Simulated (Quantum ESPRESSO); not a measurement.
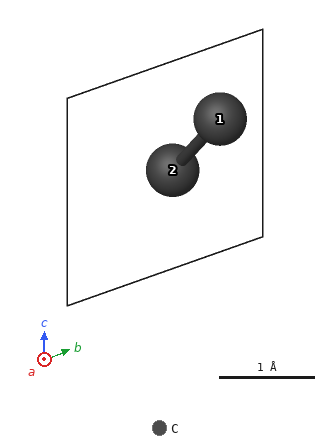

**Figure 1.** The input geometry (ball-and-stick view of the cell of the calculation, along the a axis; atoms are numbered from 1 in the order of the input). An atom can appear more than once, as a periodic image.

## C: fields calculation (part 1 of 2)

System: C (P-1, 2 atoms in the cell).
Method: Kohn-Sham DFT of a periodic cell, vdW-DF3-opt2, PseudoDojo 0.4.1 SR PBEsol standard, no spin polarisation (Quantum ESPRESSO 7.5).

The structure derives from an entry of the Crystallography Open Database.

### Input file
```
&CONTROL
  calculation = 'scf'
  prefix = 'pwscf'
  outdir = './tmp'
  pseudo_dir = './pseudo'
  tprnfor = .true.
  tstress = .true.
  disk_io = 'low'
/
&SYSTEM
  ibrav = 0
  nat = 2
  ntyp = 1
  ecutwfc = 82
  nbnd = 9
  input_dft = 'vdw-df3-opt2'
  occupations = 'smearing'
  smearing = 'fd'
  degauss = 0.00367493
/
&ELECTRONS
  conv_thr = 4d-10
  electron_maxstep = 120
  mixing_beta = 0.5
/
ATOMIC_SPECIES
C     12.0110 C.upf
CELL_PARAMETERS angstrom
   0.0000000000    1.7833700000    1.7833700000
   1.7833700000    0.0000000000    1.7833700000
   1.7833700000    1.7833700000    0.0000000000
ATOMIC_POSITIONS crystal
C      0.8083370000    0.7820370000    0.6400090000
C      0.5369730000    0.5393190000    0.4738860000
K_POINTS automatic
13 13 13 0 0 0
```

### File pp_density.in
```
&INPUTPP
  prefix = 'pwscf'
  outdir = './tmp'
  filplot = 'density.dat'
  plot_num = 0
/
&PLOT
  nfile = 1
  filepp(1) = 'density.dat'
  iflag = 3
  output_format = 6
  fileout = 'density.cube'
/
```

### File pp_potential.in
```
&INPUTPP
  prefix = 'pwscf'
  outdir = './tmp'
  filplot = 'potential.dat'
  plot_num = 11
/
&PLOT
  nfile = 1
  filepp(1) = 'potential.dat'
  iflag = 3
  output_format = 6
  fileout = 'potential.cube'
/
```

### File pp_elf.in
```
&INPUTPP
  prefix = 'pwscf'
  outdir = './tmp'
  filplot = 'elf.dat'
  plot_num = 8
/
&PLOT
  nfile = 1
  filepp(1) = 'elf.dat'
  iflag = 3
  output_format = 6
  fileout = 'elf.cube'
/
```

### File pp_potential_ks.in
```
&INPUTPP
  prefix = 'pwscf'
  outdir = './tmp'
  filplot = 'potential_ks.dat'
  plot_num = 1
/
&PLOT
  nfile = 1
  filepp(1) = 'potential_ks.dat'
  iflag = 3
  output_format = 6
  fileout = 'potential_ks.cube'
/
```

Run on 1 thread of Intel Xeon @ 2.60GHz (Ice Lake), 24 GiB of memory available, shared host.

Run as:
```bash
OMP_NUM_THREADS=1 pw.x -in pw.in > pw.out
OMP_NUM_THREADS=1 pp.x -in pp_density.in > pp_density.out
OMP_NUM_THREADS=1 pp.x -in pp_potential.in > pp_potential.out
OMP_NUM_THREADS=1 pp.x -in pp_elf.in > pp_elf.out
OMP_NUM_THREADS=1 pp.x -in pp_potential_ks.in > pp_potential_ks.out
```

### What the program printed
```
This program is part of the open-source Quantum ESPRESSO suite
     for quantum simulation of materials; please cite
         "P. Giannozzi et al., J. Phys.:Condens. Matter 21 395502 (2009);
         "P. Giannozzi et al., J. Phys.:Condens. Matter 29 465901 (2017);
         "P. Giannozzi et al., J. Chem. Phys. 152 154105 (2020);
          URL
     in publications or presentations arising from this work. More details at

     IMPORTANT: XC functional enforced from input :
     Exchange-correlation= VDW-DF3-OPT2
                           (   1   4  46   0   4   0   0)
     Any further DFT definition will be discarded
     Please, verify this is what you really want

     G-vector sticks info
     --------------------
     sticks:   dense  smooth     PW     G-vecs:    dense   smooth      PW
     Sum         511     511    163                 7727     7727    1411

     Using Slab Decomposition

     bravais-lattice index     =            0
     lattice parameter (alat)  =       4.7660  a.u.
     unit-cell volume          =      76.5510 (a.u.)^3
     number of atoms/cell      =            2
     number of atomic types    =            1
     number of electrons       =         8.00
     number of Kohn-Sham states=            9
     kinetic-energy cutoff     =      82.0000  Ry
     charge density cutoff     =     328.0000  Ry
     scf convergence threshold =      4.0E-10
     mixing beta               =       0.5000
     number of iterations used =            8  plain     mixing
     Exchange-correlation= VDW-DF3-OPT2
                           (   1   4  46   0   4   0   0)

     celldm(1)=   4.766014  celldm(2)=   0.000000  celldm(3)=   0.000000
     celldm(4)=   0.000000  celldm(5)=   0.000000  celldm(6)=   0.000000

     crystal axes: (cart. coord. in units of alat)
               a(1) = (   0.000000   0.707107   0.707107 )
               a(2) = (   0.707107   0.000000   0.707107 )
               a(3) = (   0.707107   0.707107   0.000000 )

     reciprocal axes: (cart. coord. in units 2 pi/alat)
               b(1) = ( -0.707107  0.707107  0.707107 )
               b(2) = (  0.707107 -0.707107  0.707107 )
               b(3) = (  0.707107  0.707107 -0.707107 )

     PseudoPot. # 1 for C  read from file:
     C.upf
     Pseudo is Norm-conserving + core correction, Zval =  4.0
     Generated using ONCVPSP code by D. R. Hamann
     Using radial grid of 1248 points,  4 beta functions with:
                l(1) =   0
                l(2) =   0
                l(3) =   1
                l(4) =   1

     atomic species   valence    mass     pseudopotential
     C                 4.00    12.01100     C ( 1.00)

     No symmetry found

   Cartesian axes

     site n.     atom                  positions (alat units)
         1        C      tau(   1) = (   1.0055384   1.0241353   1.1245642  )
         2        C      tau(   2) = (   0.7164441   0.7147853   0.7610534  )

     number of k points=  1099  Fermi-Dirac smearing, width (Ry)=  0.0037

     Number of k-points >= 100: set verbosity='high' to print them.

     Dense  grid:     7727 G-vectors     FFT dimensions: (  27,  27,  27)

     Initial potential from superposition of free atoms

     starting charge       7.9999, renormalised to       8.0000

     %%%%%%%%%%%%%%%%%%%%%%%%%%%%%%%%%%%%%%%%%%%%%%%%%%%%%%%%%%%%%%%%%%%%%%%%
     %                                                                      %
     % You are using vdW-DF, which was implemented by the Thonhauser group. %
     % Please cite the following two papers that made this development      %
     % possible and the two reviews that describe the various versions:     %
     %                                                                      %
     %   T. Thonhauser et al., PRL 115, 136402 (2015).                      %
     %   T. Thonhauser et al., PRB 76, 125112 (2007).                       %
     %   K. Berland et al., Rep. Prog. Phys. 78, 066501 (2015).             %
     %   D.C. Langreth et al., J. Phys.: Condens. Matter 21, 084203 (2009). %
     %                                                                      %
     % If you are calculating stress with vdW-DF, please also cite:         %
     %                                                                      %
     %   R. Sabatini et al., J. Phys.: Condens. Matter 24, 424209 (2012).   %
     %                                                                      %
     %%%%%%%%%%%%%%%%%%%%%%%%%%%%%%%%%%%%%%%%%%%%%%%%%%%%%%%%%%%%%%%%%%%%%%%%

     %%%%%%%%%%%%%%%%%%%%%%%%%%%%%%%%%%%%%%%%%%%%%%%%%%%%%%%%%%%%%%%%%%%%%%%%
     %                                                                      %
     %  vdW-DF NEWS:                                                        %
     %                                                                      %
     %  * vdW-DF3 is now available. DOI: 10.1021/acs.jctc.0c00471           %
     %    use with input_dft = 'vdW-DF3-opt1' or 'vdW-DF3-opt2'             %
     %                                                                      %
     %  * Unscreened and range-separated hybrid vdW-DF-cx functionals       %
     %    DOI: 10.1063/1.4986522 and 10.1088/1361-648X/ac2ad2               %
     %    use with input_dft = 'vdW-DF-cx0'    and 'vdW-DF-ahcx'            %
     %  * Unscreened and range-separated hybrid vdW-DF2-b86r functionals    %
     %    DOI: 10.1063/1.4986522 and DOI: 10.1103/PhysRevX.12.041003        %
     %    use with input_dft = 'vdW-DF2-br0' and 'vdW-DF2-ahbr'             %
     %                                                                      %
     %%%%%%%%%%%%%%%%%%%%%%%%%%%%%%%%%%%%%%%%%%%%%%%%%%%%%%%%%%%%%%%%%%%%%%%%

     Starting wfcs are    8 randomized atomic wfcs +    1 random wfcs

     Self-consistent Calculation

     iteration #  1     ecut=    82.00 Ry     beta= 0.50
     Davidson diagonalization with overlap
     ethr =  1.00E-02,  avg # of iterations =  5.0

     total energy              =     -24.07683123 Ry
     estimated scf accuracy    <       0.12881458 Ry

     iteration #  2     ecut=    82.00 Ry     beta= 0.50
     Davidson diagonalization with overlap
     ethr =  1.61E-03,  avg # of iterations =  1.0

     total energy              =     -24.07450739 Ry
     estimated scf accuracy    <       0.01788172 Ry

     iteration #  3     ecut=    82.00 Ry     beta= 0.50
     Davidson diagonalization with overlap
     ethr =  2.24E-04,  avg # of iterations =  2.1

     total energy              =     -24.07650586 Ry
     estimated scf accuracy    <       0.00022441 Ry

     iteration #  4     ecut=    82.00 Ry     beta= 0.50
     Davidson diagonalization with overlap
     ethr =  2.81E-06,  avg # of iterations =  5.1

     total energy              =     -24.07653582 Ry
     estimated scf accuracy    <       0.00002921 Ry

     iteration #  5     ecut=    82.00 Ry     beta= 0.50
     Davidson diagonalization with overlap
     ethr =  3.65E-07,  avg # of iterations =  1.6

     total energy              =     -24.07653970 Ry
     estimated scf accuracy    <       0.00000019 Ry

     iteration #  6     ecut=    82.00 Ry     beta= 0.50
     Davidson diagonalization with overlap
     ethr =  2.33E-09,  avg # of iterations =  2.2

     total energy              =     -24.07653975 Ry
     estimated scf accuracy    <       0.00000011 Ry

     iteration #  7     ecut=    82.00 Ry     beta= 0.50
     Davidson diagonalization with overlap
     ethr =  1.39E-09,  avg # of iterations =  1.0

     total energy              =     -24.07653976 Ry
     estimated scf accuracy    <          1.5E-09 Ry

     iteration #  8     ecut=    82.00 Ry     beta= 0.50
     Davidson diagonalization with overlap
     ethr =  1.84E-11,  avg # of iterations =  2.0

     End of self-consistent calculation

     Number of k-points >= 100: set verbosity='high' to print the bands.

     the Fermi energy is    16.4668 ev

!    total energy              =     -24.07653976 Ry
     estimated scf accuracy    <          4.4E-11 Ry
     smearing contrib. (-TS)   =      -0.00000242 Ry
     internal energy E=F+TS    =     -24.07653734 Ry

     The total energy is F=E-TS. E is the sum of the following terms:
     one-electron contribution =       8.17789021 Ry
     hartree contribution      =       1.95938363 Ry
     xc contribution           =      -8.74850834 Ry
     ewald contribution        =     -25.46530284 Ry

     convergence has been achieved in   8 iterations

     Forces acting on atoms (cartesian axes, Ry/au):

     atom    1 type  1   force =     0.20853810    0.13872057    0.04960208
     atom    2 type  1   force =    -0.20853810   -0.13872057   -0.04960208

     Total force =     0.361087     Total SCF correction =     0.000003

     Computing stress (Cartesian axis) and pressure

          total   stress  (Ry/bohr**3)                   (kbar)     P=      149.00
   0.00081029   0.00078857   0.00016219          119.20      116.00       23.86
   0.00078857   0.00100679   0.00037966          116.00      148.10       55.85
   0.00016219   0.00037966   0.00122149           23.86       55.85      179.69

=------------------------------------------------------------------------------=
   JOB DONE.
=------------------------------------------------------------------------------=
```

### File pp_potential.out
```
This program is part of the open-source Quantum ESPRESSO suite
     for quantum simulation of materials; please cite
         "P. Giannozzi et al., J. Phys.:Condens. Matter 21 395502 (2009);
         "P. Giannozzi et al., J. Phys.:Condens. Matter 29 465901 (2017);
         "P. Giannozzi et al., J. Chem. Phys. 152 154105 (2020);
          URL
     in publications or presentations arising from this work. More details at

     ./tmp/pwscf.save/

     IMPORTANT: XC functional enforced from input :
     Exchange-correlation= VDW-DF3-OPT2
                           (   1   4  46   0   4   0   0)
     Any further DFT definition will be discarded
     Please, verify this is what you really want

     G-vector sticks info
     --------------------
     sticks:   dense  smooth     PW     G-vecs:    dense   smooth      PW
     Sum         511     511    163                 7727     7727    1411

     Using Slab Decomposition

     %%%%%%%%%%%%%%%%%%%%%%%%%%%%%%%%%%%%%%%%%%%%%%%%%%%%%%%%%%%%%%%%%%%%%%%%
     %                                                                      %
     % You are using vdW-DF, which was implemented by the Thonhauser group. %
     % Please cite the following two papers that made this development      %
     % possible and the two reviews that describe the various versions:     %
     %                                                                      %
     %   T. Thonhauser et al., PRL 115, 136402 (2015).                      %
     %   T. Thonhauser et al., PRB 76, 125112 (2007).                       %
     %   K. Berland et al., Rep. Prog. Phys. 78, 066501 (2015).             %
     %   D.C. Langreth et al., J. Phys.: Condens. Matter 21, 084203 (2009). %
     %                                                                      %
     % If you are calculating stress with vdW-DF, please also cite:         %
     %                                                                      %
     %   R. Sabatini et al., J. Phys.: Condens. Matter 24, 424209 (2012).   %
     %                                                                      %
     %%%%%%%%%%%%%%%%%%%%%%%%%%%%%%%%%%%%%%%%%%%%%%%%%%%%%%%%%%%%%%%%%%%%%%%%
```

The Quantum ESPRESSO run behind this (2 atoms in its input) took 7.3 min (wall time) on one thread of Intel Xeon at 2.6 GHz (Ice Lake). The machine was shared with other jobs, which can slow a run.
